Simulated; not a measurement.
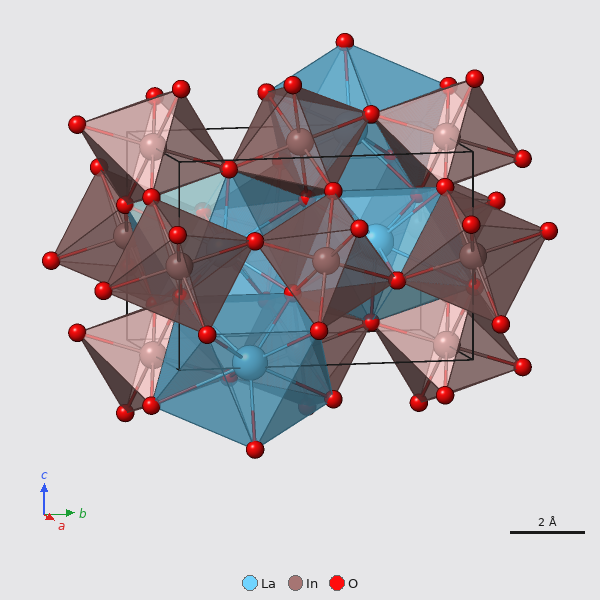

*The input geometry (polyhedral view of the cell of the calculation, seen slightly off an axis; polyhedra are completed across the faces of the cell). An atom can appear more than once, as a periodic image.*

**Band-structure calculation, with input and output: LaInO₃ (part 1 of 2)**

System: LaInO₃ (Pnma, 20 atoms in the cell).
Method: DFT r2SCAN, scalar-relativistic, plane waves, PAW, no spin polarisation.

The structure derives from an entry of the Crystallography Open Database.

### What the program printed
```
La: projections on atomic orbitals take those of the free atom [Kr 4d10] 4f0 5s2 5p6 5d1 6s2, of charge +0.00 (hamiltonian.pseudopotentials.projection_atoms); the dataset's partial waves leave at most 1.9e-5 of an orbital's norm unspanned inside its sphere
scf.n_extra_bands = 50 over 84 filled bands (N_el = 168.0): the run solves 134 bands
Engine: dft, aarch64-unknown-linux-gnu
Pseudopotentials: kind: paw
Pseudopotential: La, paw, valence charge 11, recommended cutoff 500 eV (meta_gga), La.paw
Pseudopotential: In, paw, valence charge 13, recommended cutoff 500 eV (meta_gga), In.paw
Pseudopotential: O, paw, valence charge 6, recommended cutoff 500 eV (meta_gga), O.paw
Functional definition: r2SCAN
  parameter k0 = 0.174
  parameter k1 = 0.065
  parameter a1 = 4.9479
  exchange = r2scan_x(k0 = k0, k1 = k1, a1 = a1)
  correlation = r2scan_c
Crystal: 20 atoms, lattice volume = 281.476 Å³
Basis set: ecut = 500 eV, 7151 PW (Γ), exchange–correlation on 180×256×180 points (64 copies of the dense FFT grid, shifted against one another)
Bands: 134, of which v1, the nominal top of the filled ones, is band 84 counted from 1 (83 counted from 0)
Symmetry: 8 space group operations
Space group: Pnma (ITA 62), of the structure as read, at distance tolerance 6.6e-5 Å
k-points: 27 of 64
Non-local potential: La, projectors of the file, l = 0: 3, l = 1: 2, l = 2: 2, l = 3: 3
Non-local potential: In, projectors of the file, l = 0: 2, l = 1: 2, l = 2: 2, l = 3: 2
Non-local potential: O, projectors of the file, l = 0: 2, l = 1: 2, l = 2: 1
PAW form: soft (Blöchl's): semilocal exchange-correlation on the pseudo side does not see the compensation charge
PAW frozen core: La, regenerated for the run's functional (the file was generated under x = pbe(κ = 0.804, μ = 0.2195149727645171), c = pbe(β = 0.06672455060314922))
PAW frozen core: In, regenerated for the run's functional (the file was generated under x = pbe(κ = 0.804, μ = 0.2195149727645171), c = pbe(β = 0.06672455060314922))
PAW frozen core: O, regenerated for the run's functional (the file was generated under x = pbe(κ = 0.804, μ = 0.2195149727645171), c = pbe(β = 0.06672455060314922))
PAW one-centre angular grid: La, 974 points (default); XC on 160 Gauss nodes
PAW one-centre angular grid: In, 590 points (default); XC on 289 of its mesh's 2783 points in the sphere
PAW one-centre angular grid: O, 302 points (default); XC on 160 Gauss nodes
Initial density: superposition of atomic densities (neutral atoms: chi_scale 0, normalization atom), corrected by the library's trained network
Initial wavefunctions: pseudopotential atomic-orbital guess
Functional: x = r2scan, c = r2scan; τ floored in thin density (d = 2e-4 eV/Å³)
SCF iter   1: F=—  HF=-54353.360004 eV  |F-HF|=—  |Δ(HF+E_count)|=         —  Δρ=1.28e-2  dr2=5.35e-1  dr2_τ=7.40e-1  ethr=1.77e-3  ⟨swp⟩=5.7  Hψ=14706  notcnv=0  defer=172
preconditioner: auto → Resta (q_TF=auto, 2.503 Å⁻¹)  ε∞=4.3  [insulator: Δε(μ)=3.568 eV  Ē_g=15.432 eV  σ=0.020 eV  W_gap=1.00  n_scr=74 (ndim 8)  ℏωp=28.0 eV  f_vac=0.000  D(μ)=0.00/eV (n_scr^D=0)  ε∞_Penn≈4.3]
SCF iter   2: F=—  HF=-54353.752146 eV  |F-HF|=—  |Δ(HF+E_count)|=   3.92e-1  Δρ=6.08e-3  dr2=6.74e-2  dr2_τ=1.12e-2  ethr=3.19e-4  ⟨swp⟩=2.0  Hψ=6389  notcnv=0  defer=1103
SCF iter   3: F=—  HF=-54353.741250 eV  |F-HF|=—  |Δ(HF+E_count)|=   1.09e-2  Δρ=1.90e-3  dr2=6.86e-3  dr2_τ=7.55e-4  ethr=4.01e-5  ⟨swp⟩=4.9  Hψ=5480  notcnv=0  defer=1107
SCF iter   4: F=—  HF=-54353.740961 eV  |F-HF|=—  |Δ(HF+E_count)|=   2.89e-4  Δρ=5.60e-4  dr2=4.71e-4  dr2_τ=9.09e-5  ethr=4.09e-6  ⟨swp⟩=3.9  Hψ=5107  notcnv=0  defer=1105
SCF iter   5: F=—  HF=-54353.741062 eV  |F-HF|=—  |Δ(HF+E_count)|=   1.01e-4  Δρ=2.67e-4  dr2=1.67e-4  dr2_τ=2.74e-5  ethr=2.80e-7  ⟨swp⟩=2.2  Hψ=5179  notcnv=0  defer=1097
SCF iter   6: F=—  HF=-54353.741036 eV  |F-HF|=—  |Δ(HF+E_count)|=   2.55e-5  Δρ=5.63e-5  dr2=6.90e-6  dr2_τ=7.93e-7  ethr=9.93e-8  ⟨swp⟩=2.0  Hψ=4664  notcnv=0  defer=1097
SCF iter   7: F=—  HF=-54353.741095 eV  |F-HF|=—  |Δ(HF+E_count)|=   5.92e-5  Δρ=2.26e-5  dr2=1.44e-6  dr2_τ=9.81e-8  ethr=4.11e-9  ⟨swp⟩=2.0  Hψ=5720  notcnv=0  defer=1097
SCF iter   8: F=-54353.741095 eV  HF=-54353.741095 eV  |F-HF|=4.06e-9  |Δ(HF+E_count)|=   8.49e-8  Δρ=3.53e-6  dr2=3.29e-8  dr2_τ=1.22e-9  ethr=5.95e-11  ⟨swp⟩=8.9  Hψ=20691  notcnv=0
SCF 1 converged in 8 iterations: F = -54353.741095 eV  dr2 = 3.29e-8
  greatest PAW one-centre occupation: 0.991 electrons in one spin orbital (limit 2), on the In atom at site 4 (counted from 0), in its partial waves of l = 2
NSCF: frozen V_eff on 124 k-points
NSCF: frozen V_eff on 64 k-points
SCF converged after 8 iterations
Free energy (F): -54353.741095 eV
Harris-Foulkes:  -54353.741095 eV  (|F-HF|=4.06e-9)
Internal energy: -54353.741095 eV  (E = F + TS)
E sigma→0 (E₀):  -54353.741095 eV
Fermi energy:    11.415809 eV
--- Per-component energies (eV) ---
  E_band       = -1.797353
  E_kinetic    = 3871.158294
  E_local      = -9008.992011  (includes V_loc(G=0)·N_el)
  E_nonlocal   = 2438.497149
  E_hartree    = 3441.739044
  E_xc         = -2214.780815
  E_vxc        = -2337.769413  (∫ρ·V_xc dr)
  E_paw        = -40438.130350  (= ΣΔE_a)
  E_vpaw       = -1990.473701  (= ΣTr[D̂ρ^β])
  E_aug_tail   = 0.012293  (compensation charges beyond the density's cutoff)
  E_vtau       = 142.281935  (kinetic-family band-sum trace: ∫τ·v_τ [+ j·A + Jᵃ·Aᵃ] dr)
  E_ewald      = -12446.997641
  E_core_change = 3.752942  (= ΣΔE_core)
  E_smearing   = -0.000000  (= −TS)
  E_closure    = -0.000000  (closes the sum)
  Σ components = -54353.741095   (vs F -54353.741095, Δ=0.00e0)
--- Forces (eV/Å), atoms counted from 1 ---
  atom   1  La    -0.00016808    -0.00000000     0.00167742
  atom   2  La     0.00016808     0.00000000     0.00167742
  atom   3  La    -0.00016808    -0.00000000    -0.00167742
  atom   4  La     0.00016808     0.00000000    -0.00167742
  atom   5  In     0.00000000    -0.00000000    -0.00000000
  atom   6  In     0.00000000    -0.00000000    -0.00000000
  atom   7  In     0.00000000    -0.00000000    -0.00000000
  atom   8  In     0.00000000     0.00000000    -0.00000000
  atom   9  O     -0.00178363     0.00000000    -0.00106161
  atom  10  O      0.00178363    -0.00000000    -0.00106161
  atom  11  O     -0.00178363     0.00000000     0.00106161
  atom  12  O      0.00178363    -0.00000000     0.00106161
  atom  13  O     -0.00120041     0.00107682     0.00046826
  atom  14  O      0.00120041    -0.00107682     0.00046826
  atom  15  O     -0.00120041    -0.00107682    -0.00046826
  atom  16  O      0.00120041     0.00107682    -0.00046826
  atom  17  O      0.00120041    -0.00107682    -0.00046826
  atom  18  O     -0.00120041     0.00107682    -0.00046826
  atom  19  O      0.00120041     0.00107682     0.00046826
  atom  20  O     -0.00120041    -0.00107682     0.00046826
  max |Σ_I F_I| component: 4.34e-19 eV/Å
--- Stress (GPa, compression-positive) ---
        0.026574       0.000000      -0.000000
        0.000000       0.032335       0.000000
       -0.000000       0.000000       0.018385
  P = ⅓ Tr σ = 0.0258 GPa (0.258 kbar)
--- Band table (eV; the first three rows and the last of 27) ---
  k-point 0: bands = ["-21.1909", "-21.1572", "-21.1022", "-21.0771", "-8.6272", "-8.3895", "-8.3381", "-8.3101", "-8.2526", "-8.0900", "-7.9190", "-7.8881", "-7.6871", "-7.6229", "-7.4159", "-7.3991", "-4.6324", "-4.5971", "-4.5724", "-4.5440", "-4.3992", "-4.2683", "-4.0889", "-4.0759", "-4.0128", "-3.8344", "-3.5263", "-3.3187", "-3.1171", "-3.1106", "-3.1105", "-2.8467", "-2.8009", "-2.7980", "-2.7738", "-2.7521", "-2.7408", "-2.7372", "-2.7290", "-2.7107", "-2.7103", "-2.7102", "-2.7094", "-2.5654", "-2.3565", "-1.7300", "-1.6620", "-1.6073", "3.5841", "4.7736", "5.8983", "5.9385", "6.1251", "6.2950", "6.4103", "6.5579", "6.8394", "7.0343", "7.2909", "7.5619", "7.8955", "8.0248", "8.0327", "8.0866", "8.1384", "8.3426", "8.4377", "8.4387", "8.4453", "8.4756", "8.5079", "8.5772", "8.6236", "8.7511", "8.7981", "8.8385", "8.9994", "9.0942", "9.1329", "9.1965", "9.2690", "9.3666", "9.5226", "9.6670", "13.1646", "14.9875", "15.0378", "15.0878", "15.1078", "15.1554", "15.1558", "15.1621", "15.1825", "15.1833", "15.2020", "15.2071", "15.2098", "15.2418", "15.2518", "15.2559", "15.3134", "15.3249", "15.3408", "15.3580", "15.3996", "15.4227", "15.4297", "15.4404", "15.5033", "15.5132", "15.5136", "15.5214", "15.5462", "15.6182", "15.6555", "15.7630", "15.8868", "16.0070", "16.0254", "16.1703", "16.8342", "17.2142", "17.2618", "17.3906", "17.4251", "17.5840", "17.5927", "17.9018", "18.1807", "18.5280", "18.5523", "18.6384", "18.7305", "18.9209"]
  k-point 1: bands = ["-21.1779", "-21.1466", "-21.1133", "-21.0881", "-8.5386", "-8.5173", "-8.3390", "-8.2560", "-8.1387", "-8.0783", "-7.9766", "-7.9429", "-7.7305", "-7.6263", "-7.5798", "-7.4838", "-4.6019", "-4.5080", "-4.4686", "-4.4501", "-4.4185", "-4.1642", "-4.0291", "-4.0200", "-3.9505", "-3.8275", "-3.6595", "-3.4467", "-3.0543", "-2.9311", "-2.8432", "-2.8038", "-2.7848", "-2.7825", "-2.7765", "-2.7670", "-2.7606", "-2.7346", "-2.7322", "-2.7303", "-2.7225", "-2.7206", "-2.7080", "-2.6354", "-2.2445", "-1.9487", "-1.8563", "-1.7005", "3.7530", "4.8488", "5.0211", "5.7013", "6.3809", "6.4960", "6.6468", "6.7345", "6.9949", "7.1282", "7.2778", "7.3448", "7.3496", "7.9040", "7.9836", "8.1357", "8.1457", "8.2911", "8.3591", "8.4267", "8.5468", "8.5880", "8.6085", "8.6275", "8.6299", "8.6530", "8.7501", "9.0243", "9.0585", "9.1415", "9.1645", "9.2319", "9.2409", "9.3061", "9.4144", "9.4534", "13.6823", "15.0076", "15.0083", "15.0333", "15.0722", "15.1002", "15.1476", "15.1751", "15.1764", "15.1936", "15.2082", "15.2139", "15.2349", "15.2562", "15.2621", "15.2766", "15.2854", "15.2916", "15.3472", "15.3546", "15.3614", "15.3849", "15.3986", "15.4385", "15.4739", "15.4898", "15.4947", "15.5167", "15.5373", "15.8195", "15.8335", "15.8791", "16.0362", "16.0633", "16.3407", "16.4015", "16.8565", "16.8885", "17.0785", "17.1215", "17.4191", "17.4376", "17.4462", "17.8409", "18.0248", "18.3818", "18.5149", "18.6186", "18.8717", "18.9366"]
```

The r2SCAN single point behind this (20 atoms in its input) took 2 min on 8 threads of Arm Neoverse V1, with a peak memory of 4.6 GiB. The command was `dft run input.yaml --threads 8 --pin off --max-ram 22528MiB --backend cpu --events-out ev --progress --plain --runs-dir out`. The host was shared, and the program was a development build.
